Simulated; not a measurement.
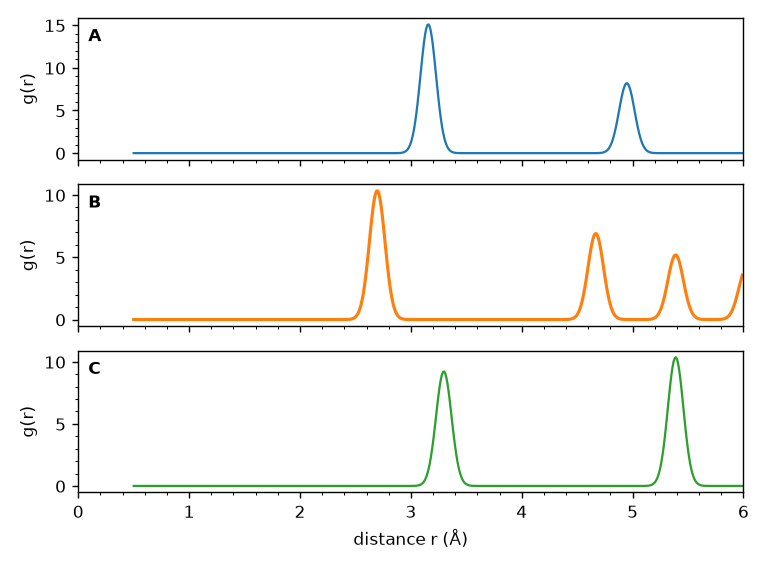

Partial pair correlation functions g(r) computed from the static structure of PrRu2, each distance broadened by a Gaussian of σ = 0.07 Å. Basis of the simulation: the input geometry of an electronic-structure calculation (not necessarily at equilibrium).

```yaml
crystal:
  lattice:
    - [7.62300, 0.00000, 0.00000]
    - [0.00000, 7.62300, 0.00000]
    - [0.00000, 0.00000, 7.62300]
  atoms:
    - { symbol: Ru, position: [0.12500, 0.62500, 0.12500] }
    - { symbol: Ru, position: [0.12500, 0.87500, 0.37500] }
    - { symbol: Ru, position: [0.37500, 0.87500, 0.12500] }
    - { symbol: Ru, position: [0.37500, 0.62500, 0.37500] }
    - { symbol: Pr, position: [0.50000, 0.00000, 0.50000] }
    - { symbol: Pr, position: [0.25000, 0.25000, 0.25000] }
    - { symbol: Ru, position: [0.12500, 0.12500, 0.62500] }
    - { symbol: Ru, position: [0.12500, 0.37500, 0.87500] }
    - { symbol: Ru, position: [0.37500, 0.37500, 0.62500] }
    - { symbol: Ru, position: [0.37500, 0.12500, 0.87500] }
    - { symbol: Pr, position: [0.50000, 0.50000, 0.00000] }
    - { symbol: Pr, position: [0.25000, 0.75000, 0.75000] }
    - { symbol: Ru, position: [0.62500, 0.62500, 0.62500] }
    - { symbol: Ru, position: [0.62500, 0.87500, 0.87500] }
    - { symbol: Ru, position: [0.87500, 0.87500, 0.62500] }
    - { symbol: Ru, position: [0.87500, 0.62500, 0.87500] }
    - { symbol: Pr, position: [0.00000, 0.00000, 0.00000] }
    - { symbol: Pr, position: [0.75000, 0.25000, 0.75000] }
    - { symbol: Ru, position: [0.62500, 0.12500, 0.12500] }
    - { symbol: Ru, position: [0.62500, 0.37500, 0.37500] }
    - { symbol: Ru, position: [0.87500, 0.37500, 0.12500] }
    - { symbol: Ru, position: [0.87500, 0.12500, 0.37500] }
    - { symbol: Pr, position: [0.00000, 0.50000, 0.50000] }
    - { symbol: Pr, position: [0.75000, 0.75000, 0.25000] }
```

### Assign each lettered curve to its atom pair.

panel A is Ru–Pr (first distance 3.16 Å); panel B is Ru–Ru (first distance 2.70 Å); panel C is Pr–Pr (first distance 3.30 Å).

### Give the first two coordination shells of each pair (distances closer than 0.12 Å counted as one shell; neighbours averaged over all atoms of the first element).

| pair | first shell (Å) | neighbours in it | second shell (Å) | neighbours in the second |
| --- | --- | --- | --- | --- |
| Ru–Pr | 3.16 | 6 Pr per Ru | 4.95 | 8 |
| Ru–Ru | 2.70 | 6 Ru per Ru | 4.67 | 12 |
| Pr–Pr | 3.30 | 4 Pr per Pr | 5.39 | 12 |

The calculation behind this (6 atoms in its input) took 8.2 s (wall time) on 2 threads (processor not recorded). The program was a development build.
